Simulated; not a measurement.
## Single-point calculation of OsSi₁₂C₁₂O₄ (part 1 of 2)

The run: single-point calculation of OsSi₁₂C₁₂O₄ (slab, 29 atoms in the cell). Method and program: DFT PBE+D3(BJ), scalar-relativistic, plane waves, PAW, no spin polarisation.

The structure derives from an entry of the Crystallography Open Database. It belongs to a series of runs on one base structure; here: the whole at its places in the relaxed adsorbed structure. Figures and captions count atoms from 1; the log counts them from 0 in places.

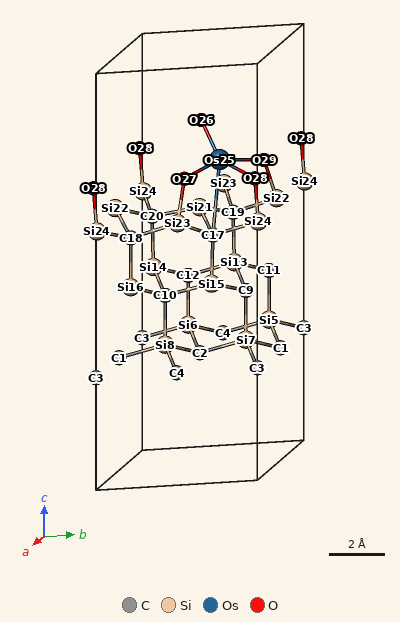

The structure (ball-and-stick view of the cell of the calculation, with the vacuum cut short, seen slightly off an axis; atoms are numbered from 1 in the order of the input).

Results in brief:

```tsv
quantity	value
outcome	converged
electrons treated	136
free energy	−24292.8384 eV
work function, top face	6.25 eV
work function, bottom face	6.48 eV
Fermi energy	−0.689 eV
gap on the k-point mesh	none (metallic)
work function (upper face)	6.25 eV
largest force (length of the vector)	2.716 eV/Å
hardware	2 threads of Arm Neoverse V1, 24 GiB of memory available, shared host
wall time	44 s (CPU time 86 s)
peak memory	1.3 GiB
```

Remarks:

Spin–orbit coupling is left out, which matters for Os.

The input:
```yaml
crystal:
  lattice:
    - [6.1499993378, 0.0, 0.0]
    - [-3.0749996689, 5.3260556598, 0.0]
    - [0.0, 0.0, 26.190235111]
  atoms:
    - { symbol: C, position: [0.5, 0.0, 0.3054573572] }
    - { symbol: C, position: [0.5, 0.5, 0.3054573572] }
    - { symbol: C, position: [0.0, 0.0, 0.3054573572] }
    - { symbol: C, position: [0.0, 0.5, 0.3054573572] }
    - { symbol: Si, position: [0.1666666667, 0.8333333333, 0.3294236055] }
    - { symbol: Si, position: [0.1666666667, 0.3333333333, 0.3294236055] }
    - { symbol: Si, position: [0.6666666667, 0.8333333333, 0.3294236055] }
    - { symbol: Si, position: [0.6666666667, 0.3333333333, 0.3294236055] }
    - { symbol: C, position: [0.6666666667, 0.8333333333, 0.4013223505] }
    - { symbol: C, position: [0.6666666667, 0.3333333333, 0.4013223505] }
    - { symbol: C, position: [0.1666666667, 0.8333333333, 0.4013223505] }
    - { symbol: C, position: [0.1666666667, 0.3333333333, 0.4013223505] }
    - { symbol: Si, position: [0.3302014252, 0.6647332885, 0.4252925876] }
    - { symbol: Si, position: [0.3363312366, 0.1654680677, 0.4258193489] }
    - { symbol: Si, position: [0.8329080139, 0.6685411791, 0.4233230132] }
    - { symbol: Si, position: [0.8340317526, 0.1675469729, 0.4254320019] }
    - { symbol: C, position: [0.8343719106, 0.6768886622, 0.4941885202] }
    - { symbol: C, position: [0.8390652338, 0.1696030625, 0.4976564977] }
    - { symbol: C, position: [0.3184987724, 0.6546312718, 0.4976280524] }
    - { symbol: C, position: [0.3486664856, 0.1604683508, 0.5007315142] }
    - { symbol: Si, position: [0.498208741, 0.4981857965, 0.5178038852] }
    - { symbol: Si, position: [0.5123502579, -0.0205908862, 0.5247931013] }
    - { symbol: Si, position: [-0.0177597297, 0.5008747766, 0.5225984049] }
    - { symbol: Si, position: [0.0139248695, 0.009998446, 0.5196270957] }
    - { symbol: Os, position: [0.6976665268, 0.6797930997, 0.596325891] }
    - { symbol: O, position: [0.5235050925, 0.5165387339, 0.6461929506] }
    - { symbol: O, position: [0.9160816373, 0.5233419658, 0.5833012012] }
    - { symbol: O, position: [1.010856089, 0.987139936, 0.5827639567] }
    - { symbol: O, position: [0.5602473815, 0.9153955849, 0.5842336143] }
basis:
  ecutwfc: 420
kpoints:
  mp_grid: { grid: [3, 3, 1] }
hamiltonian:
  xc: pbe
  dispersion: d3bj
scf:
  occupations: { method: gaussian, width: 0.05 }
output:
  forces: true
  eigenvalues: true
  write_density: true
  volumetric_format: npy
efield:
  axis: 3
  dipole_correction: true
  ramp_width: 0.04
```

Run as:
```bash
dft run input.yaml --threads 2 --pin off --max-ram 5120MiB --backend cpu --events-out ev --progress --plain --runs-dir out
```

What the program printed:
```
Engine: dft, aarch64-unknown-linux-gnu
Pseudopotentials: kind: paw
Pseudopotential: C, paw, valence charge 4, recommended cutoff 420 eV (normal), C.paw
Pseudopotential: Si, paw, valence charge 4, recommended cutoff 420 eV (normal), Si.paw
Pseudopotential: Os, paw, valence charge 16, recommended cutoff 420 eV (normal), Os.paw
Pseudopotential: O, paw, valence charge 6, recommended cutoff 420 eV (normal), O.paw
Functional definition: PBE
  parameter kappa = 0.804
  parameter beta = 0.06672455060314922
  exchange = pbe_x(kappa = kappa, mu = beta*pi^2/3)
  correlation = pbe_c(beta = beta)
Crystal: 29 atoms, lattice volume = 857.867 Å³
Basis set: ecut = 420 eV, 16833 PW (Γ), exchange–correlation on 90×90×360 points (8 copies of the dense FFT grid, shifted against one another)
Bands: 97, of which v1, the nominal top of the filled ones, is band 68 counted from 1 (67 counted from 0)
Symmetry: 1 space group operations
Space group: P1 (ITA 1), of the structure as read, at distance tolerance 9.5e-5 Å
k-points: 5 of 9 (time reversal used)
Non-local potential: C, projectors of the file, l = 0: 2, l = 1: 2, l = 2: 1
Non-local potential: Si, projectors of the file, l = 0: 2, l = 1: 2, l = 2: 2
Non-local potential: Os, projectors of the file, l = 0: 3, l = 1: 2, l = 2: 2, l = 3: 1
Non-local potential: O, projectors of the file, l = 0: 2, l = 1: 2, l = 2: 1
PAW form: soft (Blöchl's): semilocal exchange-correlation on the pseudo side does not see the compensation charge
PAW one-centre angular grid: C, 110 points (default); XC on 64 Gauss nodes
PAW one-centre angular grid: Si, 110 points (default); XC on 64 Gauss nodes
PAW one-centre angular grid: Os, 590 points (default); XC on 64 Gauss nodes
PAW one-centre angular grid: O, 110 points (default); XC on 64 Gauss nodes
Initial density: superposition of atomic densities (neutral atoms: chi_scale 0, normalization atom), corrected by the library's trained network
Initial wavefunctions: pseudopotential atomic-orbital guess
Functional: x = pbe(κ = 0.804, μ = 0.2195149727645171), c = pbe(β = 0.06672455060314922)
SCF iter   1: F=—  HF=-24293.007017 eV  |F-HF|=—  |Δ(HF+E_count)|=         —  Δρ=7.29e-3  dr2=1.40e0  ethr=1.77e-3  p=0.286 e·Å  D=6.03e-2 V/Å  ΔV_dip=-1.58 eV  dr2_dipole=4.75e-1  V_vac-E_F(+/−)=5.75/7.33 eV  ⟨swp⟩=8.2  Hψ=2717  notcnv=0  defer=58
efield: sawtooth ramp at fractional position 0.9558 (placed from the atoms, in the widest stretch of the axis that holds none; the zero of the levels goes with the place), width 0.0400; the density the first Hamiltonian is built on has a dipole p = 0.286 e·Å; the dipole correction subtracts the counter field D = 6.03e-2 V/Å, which shifts the + side's vacuum level by -1.58 eV against the − side's; the planar-averaged density in the ramp window peaks in size at 2.0e-5 e/Å³
preconditioner: auto → LDOS  [metal: Δε(μ)=0.006 eV  Ē_g=11.349 eV  σ=0.050 eV  W_gap=0.07  n_scr=94 (ndim 8)  ℏωp=14.3 eV  f_vac=0.588  D(μ)=38.21/eV (n_scr^D=328)  β→1.0]
SCF iter   2: F=—  HF=-24292.926206 eV  |F-HF|=—  |Δ(HF+E_count)|=   8.08e-2  Δρ=4.57e-3  dr2=8.03e-1  ethr=1.03e-3  p=0.139 e·Å  D=2.94e-2 V/Å  ΔV_dip=-0.77 eV  dr2_dipole=1.58e-1  V_vac-E_F(+/−)=6.06/6.83 eV  ⟨swp⟩=2.4  Hψ=755  notcnv=0  defer=107
SCF iter   3: F=—  HF=-24292.895278 eV  |F-HF|=—  |Δ(HF+E_count)|=   3.09e-2  Δρ=3.70e-3  dr2=4.92e-1  ethr=5.90e-4  p=0.134 e·Å  D=2.83e-2 V/Å  ΔV_dip=-0.74 eV  dr2_dipole=1.48e-1  V_vac-E_F(+/−)=6.02/6.76 eV  ⟨swp⟩=2.6  Hψ=666  notcnv=0  defer=107
SCF iter   4: F=—  HF=-24292.871474 eV  |F-HF|=—  |Δ(HF+E_count)|=   2.38e-2  Δρ=2.50e-3  dr2=3.27e-1  ethr=3.62e-4  p=0.086 e·Å  D=1.82e-2 V/Å  ΔV_dip=-0.48 eV  dr2_dipole=7.06e-2  V_vac-E_F(+/−)=6.14/6.61 eV  ⟨swp⟩=2.0  Hψ=422  notcnv=0  defer=107
SCF iter   5: F=—  HF=-24292.846464 eV  |F-HF|=—  |Δ(HF+E_count)|=   2.50e-2  Δρ=2.17e-3  dr2=9.19e-2  ethr=2.40e-4  p=0.034 e·Å  D=7.12e-3 V/Å  ΔV_dip=-0.19 eV  dr2_dipole=1.40e-6  V_vac-E_F(+/−)=6.27/6.46 eV  ⟨swp⟩=2.0  Hψ=424  notcnv=0  defer=107
SCF iter   6: F=—  HF=-24292.844571 eV  |F-HF|=—  |Δ(HF+E_count)|=   1.89e-3  Δρ=1.54e-3  dr2=5.84e-2  ethr=6.76e-5  p=0.046 e·Å  D=9.67e-3 V/Å  ΔV_dip=-0.25 eV  dr2_dipole=3.52e-3  V_vac-E_F(+/−)=6.23/6.49 eV  ⟨swp⟩=1.4  Hψ=579  notcnv=0  defer=107
SCF iter   7: F=—  HF=-24292.840665 eV  |F-HF|=—  |Δ(HF+E_count)|=   3.91e-3  Δρ=1.15e-3  dr2=2.36e-2  ethr=4.29e-5  p=0.040 e·Å  D=8.53e-3 V/Å  ΔV_dip=-0.22 eV  dr2_dipole=2.80e-6  V_vac-E_F(+/−)=6.26/6.48 eV  ⟨swp⟩=1.8  Hψ=467  notcnv=0  defer=107
SCF iter   8: F=—  HF=-24292.838947 eV  |F-HF|=—  |Δ(HF+E_count)|=   1.72e-3  Δρ=6.64e-4  dr2=7.98e-3  ethr=1.74e-5  p=0.041 e·Å  D=8.57e-3 V/Å  ΔV_dip=-0.22 eV  dr2_dipole=1.56e-4  V_vac-E_F(+/−)=6.25/6.48 eV  ⟨swp⟩=2.0  Hψ=509  notcnv=0  defer=107
SCF iter   9: F=—  HF=-24292.838762 eV  |F-HF|=—  |Δ(HF+E_count)|=   1.86e-4  Δρ=4.64e-4  dr2=3.22e-3  ethr=5.87e-6  p=0.045 e·Å  D=9.47e-3 V/Å  ΔV_dip=-0.25 eV  dr2_dipole=1.20e-4  V_vac-E_F(+/−)=6.25/6.49 eV  ⟨swp⟩=2.4  Hψ=627  notcnv=0  defer=107
SCF iter  10: F=—  HF=-24292.838750 eV  |F-HF|=—  |Δ(HF+E_count)|=   1.14e-5  Δρ=3.13e-4  dr2=1.38e-3  ethr=2.36e-6  p=0.044 e·Å  D=9.19e-3 V/Å  ΔV_dip=-0.24 eV  dr2_dipole=9.66e-7  V_vac-E_F(+/−)=6.25/6.49 eV  ⟨swp⟩=1.0  Hψ=378  notcnv=0  defer=107
SCF iter  11: F=—  HF=-24292.838726 eV  |F-HF|=—  |Δ(HF+E_count)|=   2.48e-5  Δρ=2.06e-4  dr2=4.94e-4  ethr=1.01e-6  p=0.042 e·Å  D=8.88e-3 V/Å  ΔV_dip=-0.23 eV  dr2_dipole=4.59e-6  V_vac-E_F(+/−)=6.25/6.48 eV  ⟨swp⟩=2.4  Hψ=637  notcnv=0  defer=107
SCF iter  12: F=—  HF=-24292.838718 eV  |F-HF|=—  |Δ(HF+E_count)|=   7.70e-6  Δρ=1.29e-4  dr2=1.96e-4  ethr=3.63e-7  p=0.043 e·Å  D=8.99e-3 V/Å  ΔV_dip=-0.24 eV  dr2_dipole=9.88e-7  V_vac-E_F(+/−)=6.25/6.48 eV  ⟨swp⟩=2.0  Hψ=609  notcnv=0  defer=107
SCF iter  13: F=—  HF=-24292.838741 eV  |F-HF|=—  |Δ(HF+E_count)|=   2.31e-5  Δρ=6.63e-5  dr2=4.62e-5  ethr=1.44e-7  p=0.042 e·Å  D=8.89e-3 V/Å  ΔV_dip=-0.23 eV  dr2_dipole=9.50e-8  V_vac-E_F(+/−)=6.25/6.48 eV  ⟨swp⟩=2.8  Hψ=696  notcnv=0  defer=107
SCF iter  14: F=—  HF=-24292.838388 eV  |F-HF|=—  |Δ(HF+E_count)|=   3.53e-4  Δρ=3.86e-5  dr2=1.62e-5  ethr=3.40e-8  p=0.042 e·Å  D=8.91e-3 V/Å  ΔV_dip=-0.23 eV  dr2_dipole=1.90e-7  V_vac-E_F(+/−)=6.25/6.48 eV  ⟨swp⟩=2.0  Hψ=686  notcnv=0  defer=107
SCF iter  15: F=—  HF=-24292.838391 eV  |F-HF|=—  |Δ(HF+E_count)|=   2.22e-6  Δρ=2.18e-5  dr2=6.64e-6  ethr=1.19e-8  p=0.042 e·Å  D=8.94e-3 V/Å  ΔV_dip=-0.23 eV  dr2_dipole=4.39e-7  V_vac-E_F(+/−)=6.25/6.48 eV  ⟨swp⟩=2.6  Hψ=650  notcnv=0  defer=107
SCF iter  16: F=—  HF=-24292.838392 eV  |F-HF|=—  |Δ(HF+E_count)|=   1.05e-6  Δρ=1.26e-5  dr2=2.12e-6  ethr=4.88e-9  p=0.042 e·Å  D=8.94e-3 V/Å  ΔV_dip=-0.23 eV  dr2_dipole=3.04e-8  V_vac-E_F(+/−)=6.25/6.48 eV  ⟨swp⟩=2.0  Hψ=559  notcnv=0  defer=107
SCF iter  17: F=—  HF=-24292.838392 eV  |F-HF|=—  |Δ(HF+E_count)|=   4.46e-7  Δρ=6.25e-6  dr2=5.90e-7  ethr=1.56e-9  p=0.042 e·Å  D=8.95e-3 V/Å  ΔV_dip=-0.23 eV  dr2_dipole=2.66e-10  V_vac-E_F(+/−)=6.25/6.48 eV  ⟨swp⟩=2.4  Hψ=672  notcnv=0  defer=107
SCF iter  18: F=—  HF=-24292.838393 eV  |F-HF|=—  |Δ(HF+E_count)|=   4.92e-7  Δρ=3.64e-6  dr2=2.78e-7  ethr=4.34e-10  p=0.042 e·Å  D=8.95e-3 V/Å  ΔV_dip=-0.23 eV  dr2_dipole=1.78e-8  V_vac-E_F(+/−)=6.25/6.48 eV  ⟨swp⟩=1.2  Hψ=442  notcnv=0  defer=107
SCF iter  19: F=—  HF=-24292.838393 eV  |F-HF|=—  |Δ(HF+E_count)|=   1.64e-7  Δρ=2.49e-6  dr2=1.57e-7  ethr=2.04e-10  p=0.042 e·Å  D=8.95e-3 V/Å  ΔV_dip=-0.23 eV  dr2_dipole=2.63e-8  V_vac-E_F(+/−)=6.25/6.48 eV  ⟨swp⟩=2.6  Hψ=641  notcnv=0  defer=107
SCF iter  20: F=-24292.838393 eV  HF=-24292.838393 eV  |F-HF|=5.33e-8  |Δ(HF+E_count)|=   4.98e-8  Δρ=2.07e-6  dr2=8.21e-8  ethr=7.35e-11  p=0.042 e·Å  D=8.95e-3 V/Å  ΔV_dip=-0.23 eV  dr2_dipole=1.03e-8  V_vac-E_F(+/−)=6.25/6.48 eV  ⟨swp⟩=24.2  Hψ=3336  notcnv=0
SCF 1 converged in 20 iterations: F = -24292.838393 eV  dr2 = 8.21e-8
  greatest PAW one-centre occupation: 1.000 electrons in one spin orbital (limit 2), on the Os atom at site 24 (counted from 0), in its partial waves of l = 0
```

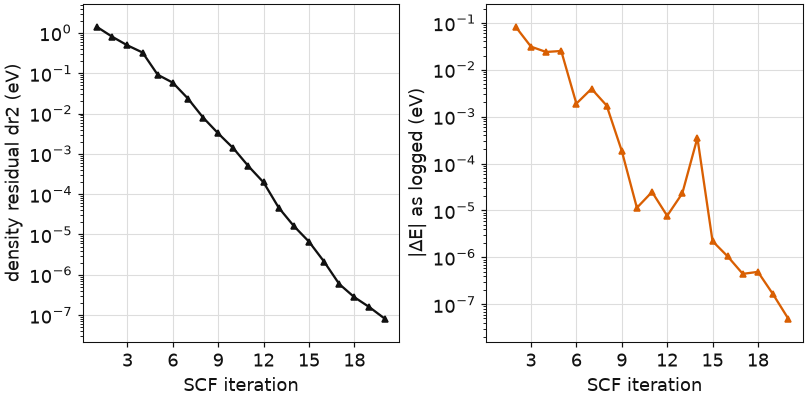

Convergence of the self-consistent field: density residual dr2 and size of the energy change against the SCF iteration. The residual falls at every step.

```
SCF converged after 20 iterations
Free energy (F): -24292.838393 eV
Harris-Foulkes:  -24292.838393 eV  (|F-HF|=5.33e-8)
Internal energy: -24292.779346 eV  (E = F + TS)
E sigma→0 (E₀):  -24292.808869 eV
Entropy (-TS):   -0.059047 eV (-2.036 meV/atom)
Fermi energy:    -0.689076 eV
Dipole field:    D = 0.009016 V/Å  (p = 0.042744 e·Å, saw-weighted, corrected)
Work function:   Φ+ = 6.2454 eV   Φ− = 6.4816 eV
Levels:          The Fermi level and band energies are counted from a zero that moves with the ramp; work functions are not
--- Per-component energies (eV) ---
  E_band       = -1387.678297
  E_kinetic    = 2861.643161
  E_local      = -92100.263713  (includes V_loc(G=0)·N_el)
  E_nonlocal   = 815.929900
  E_hartree    = 44722.917289
  E_xc         = -1812.802215
  E_vxc        = -1952.310437  (∫ρ·V_xc dr)
  E_paw        = -16986.033581  (= ΣΔE_a)
  E_vpaw       = -458.813601  (= ΣTr[D̂ρ^β])
  E_aug_tail   = 0.009792  (compensation charges beyond the density's cutoff)
  E_efield     = 0.000193  (sawtooth field / dipole correction)
  E_vefield    = 0.263255  (∫n·V_field dr)
  E_ewald      = 38212.255670
  E_disp       = -6.435842  (pairwise vdW)
  E_smearing   = -0.059047  (= −TS)
  E_closure    = 0.000000  (closes the sum)
  Σ components = -24292.838393   (vs F -24292.838393, Δ=0.00e0)
```
